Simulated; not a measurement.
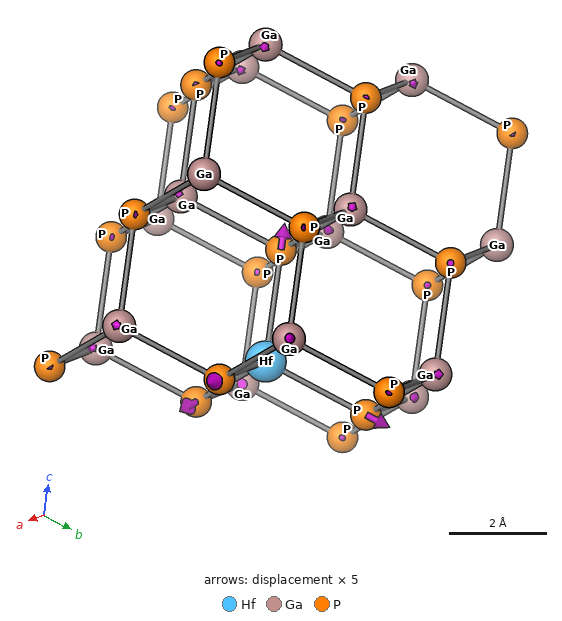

A relaxation of a defect cell of composition HfGa$_{15}$P$_{16}$. The starting structure is drawn; purple arrows show the displacements, magnified 5 times.

The picture is a ball-and-stick view of the atoms within 5.8 Å of the atom that moves most (axes of the cell of the calculation), seen slightly off an axis.

Computed with DFT PBEsol, scalar-relativistic, plane waves, PAW. Settings: plane-wave cutoff 420 eV; k-point mesh 2 × 2 × 2; occupations gaussian; smearing width 0.02 eV; mesh shifted by (0.5, 0.5, 0.5); collinear spin; atoms relaxed in a fixed cell; force threshold 0.03 eV/Å; at most 40 steps.

Question: Which element moves most?

Answer: Phosphorus: up to 0.12 Å, against 0.04 Å for gallium.

Question: What happened in the run?

Answer: Over 2 geometry steps the energy falls by 0.440 eV per cell of the calculation. The largest force component goes from 1 to 0.004 eV/Å. The largest moves, 0.12 Å, are those of P atoms. By element the largest moves are P 0.12 Å, Ga 0.04 Å. Hf stays in place. The cell doesn't change. Some distances before and after: Hf–P 2.355 → 2.473 Å, Ga–P 2.355 → 2.339 Å. Among the angles between lasting bonds that change: P–Ga–P 109.5° → 106.8°, Hf–P–Ga 109.5° → 107.3°, Ga–P–Ga 109.5° → 111.6°.

Timing: the PBEsol relaxation behind this (32 atoms in its input) took 65 s of wall time on 8 threads of Arm Neoverse V1, with a peak memory of 2.5 GiB. The command was `dft run input.yaml --threads 8 --pin off --max-ram 16384MiB --backend cpu --events-out ev --progress --plain --runs-dir out`. The host was shared, and the program was a development build.
